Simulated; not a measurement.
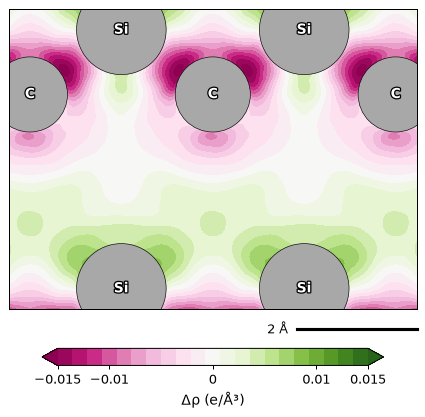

SiC. Difference of the valence pseudo-densities of two functionals at the same geometry, on the (11̄0) plane of the calculation cell: REVPBE less r2SCAN.

Both computed with an electronic-structure code (plane waves, PAW), on the same k-point mesh. Grey discs cover the atomic cores.

Q: Where does the change of functional move the electrons?

A: Against r2SCAN, REVPBE gives less density around C (−0.009 e/Å³ on average at 0.8 Å from the nucleus) and a change of −0.012 e/Å³ at the midpoint of Si–C.

Time and hardware: of two timed runs behind this, the shorter took 0.82 s of wall time and the longer 2.3 s, on 2 threads of Intel Xeon at 2.6 GHz (Ice Lake). Shared hosts; development build.
